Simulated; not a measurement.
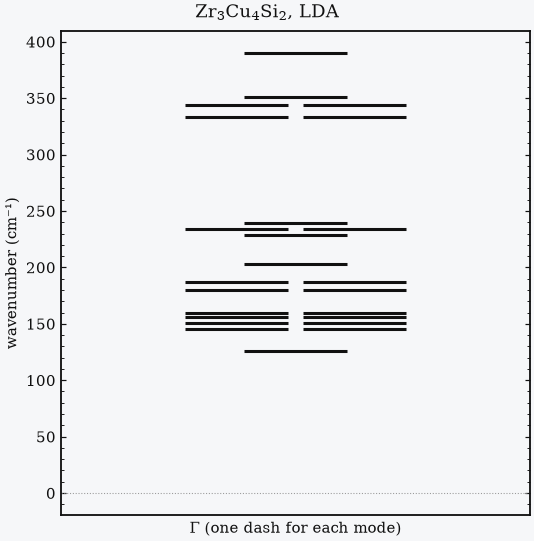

Method: harmonic phonon frequencies at the zone centre with atoms at rest in the given cell, without the long-range term of polar modes, the three translations left out, imaginary frequencies are negative; plane waves with PAW datasets, Γ-centred k mesh. Level: LDA, no spin polarisation.

- wave cutoff: 420 eV
- k mesh: 9×9×10
- occupations: Fermi–Dirac
- smearing width: 0.15 eV
- pressure: 0 GPa
- phonon method: linear response

The given structure:
```cif
data_structure
_symmetry_space_group_name_H-M 'P 1'
_symmetry_Int_Tables_number 1
_cell_length_a 6.2403
_cell_length_b 6.2403
_cell_length_c 3.9203
_cell_angle_alpha 90.000
_cell_angle_beta 90.000
_cell_angle_gamma 120.000
_cell_volume 132.21
loop_
_atom_site_label
_atom_site_type_symbol
_atom_site_fract_x
_atom_site_fract_y
_atom_site_fract_z
_atom_site_occupancy
Zr1 Zr 0.59048 0.00000 0.50000 1
Zr2 Zr 0.40952 0.40952 0.50000 1
Zr3 Zr 0.00000 0.59048 0.50000 1
Si1 Si 0.33333 0.66667 0.00000 1
Si2 Si 0.66667 0.33333 0.00000 1
Cu1 Cu 0.00000 0.00000 0.50000 1
Cu2 Cu 0.24498 0.00000 0.00000 1
Cu3 Cu 0.75502 0.75502 0.00000 1
Cu4 Cu 0.00000 0.24498 0.00000 1
```

Figure. Zone-centre optical phonon frequencies (the three acoustic modes are left out) for Zr₃Cu₄Si₂, space group P-62m (No. 189).

No frequency is imaginary, so the structure is stable to these displacements (zone-boundary modes weren't tested here). The highest mode lies at 389.8 cm⁻¹.

Note: metal sensitive to the k mesh.

Input file:
```
crystal:
  lattice:
    - [6.2403186256, 0.0, 0.0]
    - [-3.1201593128, 5.4042744575, 0.0]
    - [0.0, 0.0, 3.9203176646]
  atoms:
    - { symbol: Zr, position: [0.5904830015, 0.0, 0.5] }
    - { symbol: Zr, position: [0.4095169985, 0.4095169985, 0.5] }
    - { symbol: Zr, position: [0.0, 0.5904830015, 0.5] }
    - { symbol: Si, position: [0.3333333333, 0.6666666667, 0.0] }
    - { symbol: Si, position: [0.6666666667, 0.3333333333, 0.0] }
    - { symbol: Cu, position: [0.0, 0.0, 0.5] }
    - { symbol: Cu, position: [0.2449786031, 0.0, 0.0] }
    - { symbol: Cu, position: [0.7550213969, 0.7550213969, 0.0] }
    - { symbol: Cu, position: [0.0, 0.2449786031, 0.0] }
basis:
  ecutwfc: 420
kpoints:
  mp_grid: { grid: [9, 9, 10] }
hamiltonian:
  xc: lda
scf:
  occupations: { method: fermi_dirac, width: 0.15 }
output:
  eigenvalues: true
phonons:
  method: dfpt
  eigenvectors: true
```

Timing: the LDA phonon run behind this took 13 min of wall time on 4 threads (processor not recorded). The program was a development build.
